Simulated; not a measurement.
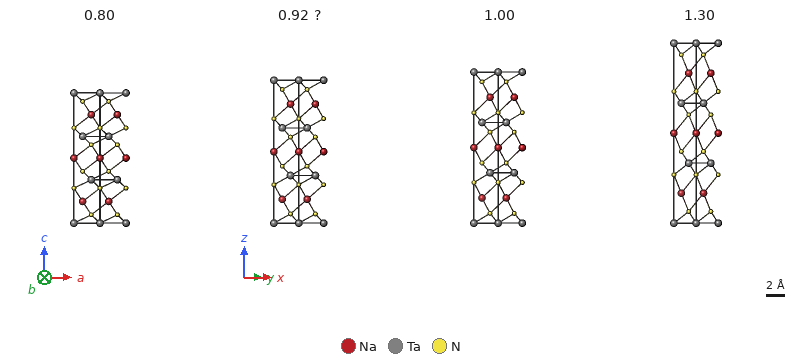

Energy scan for crystalline NaTaN2 (R-3m), in which the ratio of the cell's length along z to its lengths across, counted as 1 for the reference, is changed at fixed volume (a c/a path), with the atoms kept at their fractional coordinates. x, y and z are the Cartesian axes of the input. A ball-and-stick model of the conventional cell (3 times the calculation's cell), repeated 2 × 2 × 1 with one cell outlined, seen along the b axis. Lengths and directions refer to the drawn axes.

These are results of DFT PBE, scalar-relativistic, plane waves, PAW, not measurements. Settings: plane-wave cutoff 420 eV; k-point mesh 12 × 12 × 12; occupations gaussian; smearing width 0.05 eV; no spin polarisation. Energies (free energies at the smearing named) are counted from the cell as listed in its source, which wasn't relaxed.

```csv
axial ratio over its reference value,E − E(ref) (meV/atom)
0.80,269
0.85,152
0.92,?
0.96,11
1.00,0
1.05,14
1.10,58
1.20,228
1.30,488
```

Fill in the missing row.

A straight line between the two neighbours gives 62 meV/atom. A cubic through the four nearest rows (0.80, 0.85, 0.96, 1.00) gives, with Lagrange weights, (−0.1400)(269) + (0.4655)(152) + (0.9545)(11) + (−0.2800)(0) = 44 meV/atom. The calculation gives 44 meV/atom, so the cubic is right to the digits shown and the straight line 18 meV/atom too high, as the curve bends upwards here.

The whole profile:

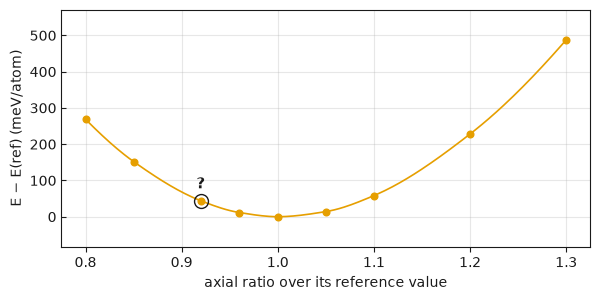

Run times: 9 of the runs behind this (PBE single point; inputs of 4 atoms) took 6.7 to 8.1 s of wall time each (median 7.1 s), on one thread (processor not recorded). The program was a development build.
